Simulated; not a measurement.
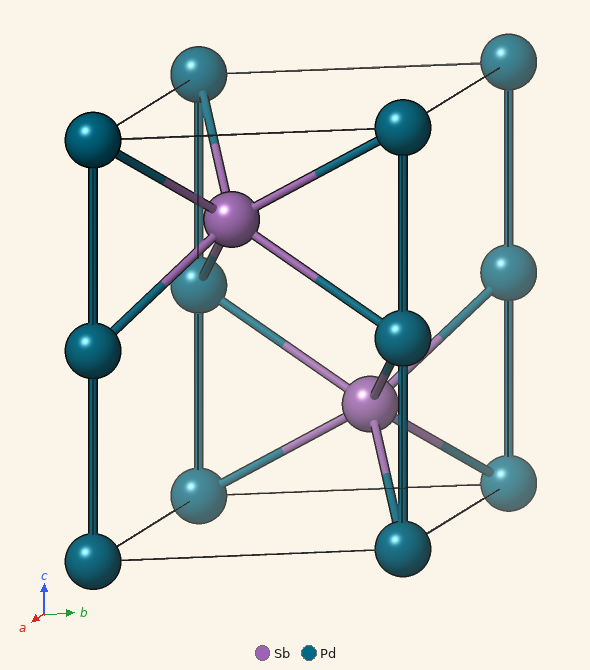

Structure drawing (ball-and-stick), viewed slightly off an axis. Thin lines show the conventional unit cell, with boundary atoms drawn in all their periodic places.

What is this?

Formula: SbPd. It is primitive hexagonal, space group P6_3/mmc (No. 194). The prototype is nickel arsenide (NiAs) type. One cell contains 2 Sb, 2 Pd, 4 atoms in all. Sb is coordinated by six Pd. Around each Pd lie six Sb and two Pd in a distorted cubic arrangement. The bonds build a three-dimensional framework.

The structure comes from a structure based on an entry of the Crystallography Open Database. The cell was then strained or its atoms displaced on purpose. It was relaxed at fixed volume with the program, DFT PBE, scalar-relativistic, plane waves, PAW.

At this level of theory the cell isn't at rest (stretched, at -5 GPa), so its distances can differ from those at equilibrium, the more so the softer the solid.

Run time: the PBE fixed-volume relaxation behind this (4 atoms in its input) needed 87 s (wall time) on one thread of Intel Xeon at 2.5 GHz (Skylake/Cascade Lake), with a peak memory of 0.56 GiB. The host was shared, so the time is rough. The program was a development build.
